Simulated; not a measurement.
## Electronic structure of Na$_{7}$H$_{8}$O$_{8}$ (cell charge −1, with a compensating background) (cell with a defect) in real space

Input

```
crystal:
  lattice:
    - [4.3709275082, 4.3709275082, -4.6699355811]
    - [-4.3709275082, 4.3709275082, 4.6699355811]
    - [4.3709275082, -4.3709275082, 4.6699355811]
  atoms:
    - { symbol: Na, position: [0.0, 0.5, 0.5] }
    - { symbol: Na, position: [0.5, 0.5, 0.0] }
    - { symbol: Na, position: [0.5, 0.0, 0.5] }
    - { symbol: Na, position: [0.25, 0.125, 0.125] }
    - { symbol: Na, position: [0.5, 0.75, 0.75] }
    - { symbol: Na, position: [0.0, 0.75, 0.25] }
    - { symbol: Na, position: [0.0, 0.25, 0.75] }
    - { symbol: H, position: [0.25, 0.4448370779, 0.1948370779] }
    - { symbol: H, position: [0.25, 0.9448370779, 0.6948370779] }
    - { symbol: H, position: [0.75, 0.9448370779, 0.1948370779] }
    - { symbol: H, position: [0.75, 0.4448370779, 0.6948370779] }
    - { symbol: H, position: [0.25, 0.3051629221, 0.5551629221] }
    - { symbol: H, position: [0.25, 0.8051629221, 0.0551629221] }
    - { symbol: H, position: [0.75, 0.8051629221, 0.5551629221] }
    - { symbol: H, position: [0.75, 0.3051629221, 0.0551629221] }
    - { symbol: O, position: [0.25, 0.341078943, 0.091078943] }
    - { symbol: O, position: [0.25, 0.841078943, 0.591078943] }
    - { symbol: O, position: [0.75, 0.841078943, 0.091078943] }
    - { symbol: O, position: [0.75, 0.341078943, 0.591078943] }
    - { symbol: O, position: [0.25, 0.4089210571, 0.658921057] }
    - { symbol: O, position: [0.25, 0.908921057, 0.1589210571] }
    - { symbol: O, position: [0.75, 0.908921057, 0.658921057] }
    - { symbol: O, position: [0.75, 0.4089210571, 0.1589210571] }
total_charge: -1
basis:
  ecutwfc: 420
kpoints:
  mp_grid: { grid: [4, 4, 4] }
hamiltonian:
  xc: pbe
scf:
  occupations: { method: gaussian, width: 0.05 }
output:
  forces: true
  stress: true
  eigenvalues: true
  write_density: true
  write_potential: true
  elf: true
  volumetric_format: npy
relax:
  adjacent_minimum: "off"
  f_tol: 0.02
  max_steps: 60
  escape_saddle: false
```

Run with:

```sh
dft run input.yaml --threads 4 --pin off --max-ram 9216MiB --backend cpu --events-out ev --progress --plain --runs-dir out
```

The fields are those of the relaxed geometry.

Method: DFT PBE, scalar-relativistic, plane waves, PAW.

Core electrons are frozen (PAW), and the valence fields are smoothed inside the atomic spheres.

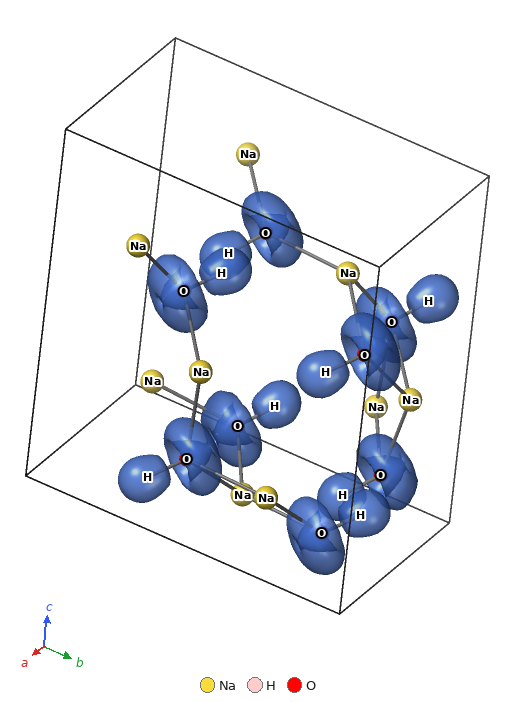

Figure 1. Isosurface of the electron localisation function at 0.8 (blue), seen slightly off an axis. Only the valence region is drawn (cores and ρ < 0.01 e/Å³ removed). Sticks mark near contacts.

Question: Identify the bonds, lone pairs and shells in this picture.

Answer: At this value the surface marks out eight regions around hydrogen nuclei and eight regions wrapped around O (the valence shell of each), counted in one cell of 23 atoms. Regions shared between cells count once. Along the contacts the grid gives the following. O–H (0.97 Å): the ELF climbs to about 0.95 towards the hydrogen, as it does in any bond to H; an ordinary covalent bond to hydrogen. Na–O (2.17 Å): the ELF peaks at about 0.85 in the valence shell of O, 0.7 Å from its nucleus, and is about 0.20 at the midpoint (a closed-shell, largely ionic contact).

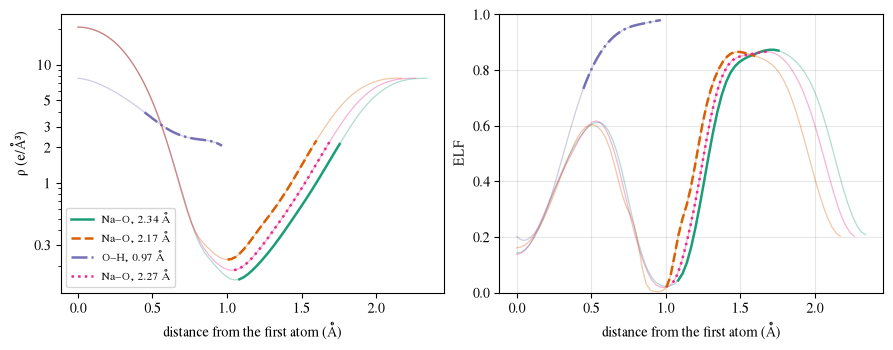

Figure 2. Valence electron density and electron localisation function along straight lines between neighbouring atoms. Thin, pale parts lie inside the atomic spheres.

Question: What can be read from the curves?

Answer: Na–O (2.34 Å): ρ at the midpoint is about 0.18 e/Å³; the ELF peaks at about 0.85 in the valence shell of O, 0.6 Å from its nucleus, and is about 0.15 at the midpoint; a largely ionic contact.
Na–O (2.17 Å): ρ is about 0.25 e/Å³ halfway; the ELF peaks at about 0.85 in the valence shell of O, 0.7 Å from its nucleus, and is about 0.20 at the midpoint (an ionic contact with no shared pair).
O–H (0.97 Å): ρ at the midpoint is about 3.6 e/Å³; the ELF climbs to about 0.95 towards the hydrogen; a covalent bond by its length.
Na–O (2.27 Å): the density is about 0.21 e/Å³ at the midpoint; the ELF peaks at about 0.85 in the valence shell of O, 0.6 Å from its nucleus, and is about 0.15 at the midpoint (a largely ionic contact).

Question: Metal or insulator at this level of theory?

Answer: It is gapped, with a Kohn–Sham gap of 2.7 eV at the computed k-points, an upper bound to the gap of this method.

Timing: the PBE relaxation behind this (23 atoms in its input) needed 4.5 min (wall time) on 4 threads of Arm Neoverse N1. The host was shared with other jobs. The program was a development build.
